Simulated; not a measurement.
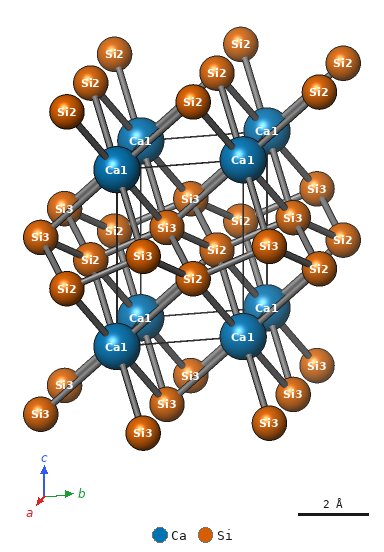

The starting point is a crystal of CaSi2 (set up in P-3m1). A ball-and-stick model of the cell of the calculation, seen slightly off an axis.

Theory: DFT, LDA, PAW with the program's default frozen-core files, scalar-relativistic. (plane-wave cutoff 420 eV; k-point mesh 11 × 11 × 7; occupations fermi dirac; smearing width 0.08 eV; no spin polarisation)

Now this is done to it. The cell is strained by −2.0 % along c and none across it (volume −2.0 %), the atoms keeping their fractional coordinates. No relaxation follows.

What does the calculation give for the changed structure?

It lowers the energy by 18.5 meV per atom. Pressure: −4.7 GPa before, −3.9 GPa after. The principal stresses (compression positive) are −5.9 GPa along c and −3.0 GPa across it. The largest forces, 0.78 eV/Å, act on Si2 and Si3; on Si3 it points along −c. Some distances before and after: Ca–Si 3.044 → 3.016 Å, Si–Si 2.454 → 2.445 Å. The space group stays P-3m1 (No. 164).

The changed structure in the same view:

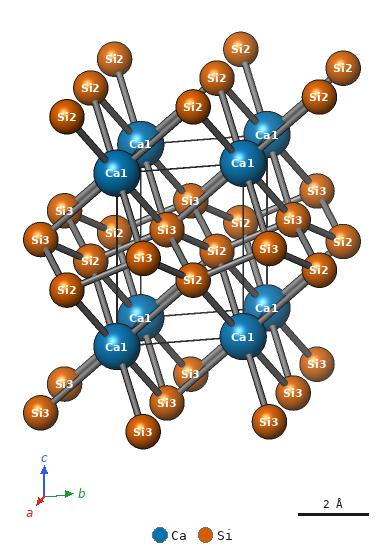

Cost: of two timed runs behind this (inputs of 3 atoms), the shorter took 5.5 s of wall time and the longer 35 s, on one thread of Arm Neoverse V1. Launch command: `dft run input.yaml --threads 1 --pin off --max-ram 4096MiB --backend cpu --events-out ev --progress --plain --runs-dir out`. The hosts were shared with other jobs. The program was a development build.
